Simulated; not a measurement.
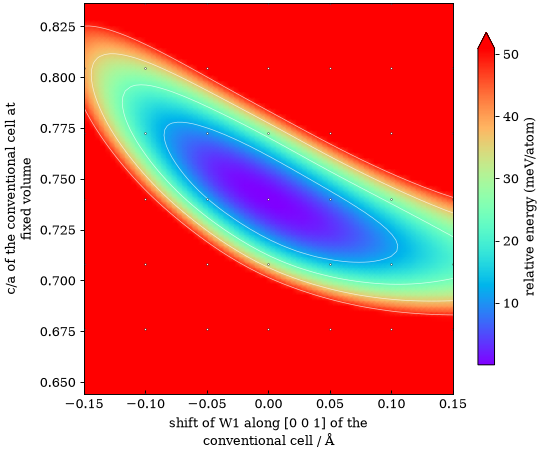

WO₃ (P4/nmm, No. 129; 8 atoms in the cell). The energy is mapped over a free internal coordinate and the cell. Coordinates scanned: (1) shift of W1 along [0 0 1] of the conventional cell, Cartesian (0 0 1), its symmetry partners moved as symmetry demands (measured in the relaxed cell); (2) c/a of the conventional cell at fixed volume. Nothing is relaxed (all other coordinates fixed). Grid: 7 × 7 points. Points are written as (first, second). Energies are in meV/atom, from the lowest grid point. Method: DFT PBEsol, scalar-relativistic, plane waves, PAW. Settings: cutoff 520 eV, k-mesh 6×6×8 in the order of the run's cell vectors, gaussian smearing 0.05 eV, no spin polarisation.

In the figure: a smooth colour map with a few white contour lines, dots at the grid points, one colour for all values above the top of the scale. Between grid points the surface is interpolated.

Question: Where is the minimum, and how stiff is the well along each coordinate?

Answer: The interpolated minimum is at the first coordinate ≈ 0.000 Å, the second coordinate ≈ 0.740. The curvatures there are about 66 eV/Å² and 460 eV, with a cross term of about 139 eV/Å (per cell of 8 atoms). Round the minimum the valley is strongly tilted: raising the first coordinate shifts the best value of the second coordinate downwards (coupling k₁₂/√(k₁₁k₂₂) about 0.8).

PAW datasets: the set soft_1.

Timing: the run behind this (8 atoms in its input) needed 17 min (wall time) on 2 threads of Arm Neoverse N1. Command: `dft run input.yaml --threads 2 --pin off --max-ram 4096MiB --backend cpu --events-out ev --progress --plain --runs-dir out`. The host was shared with other jobs. The program was a development build.
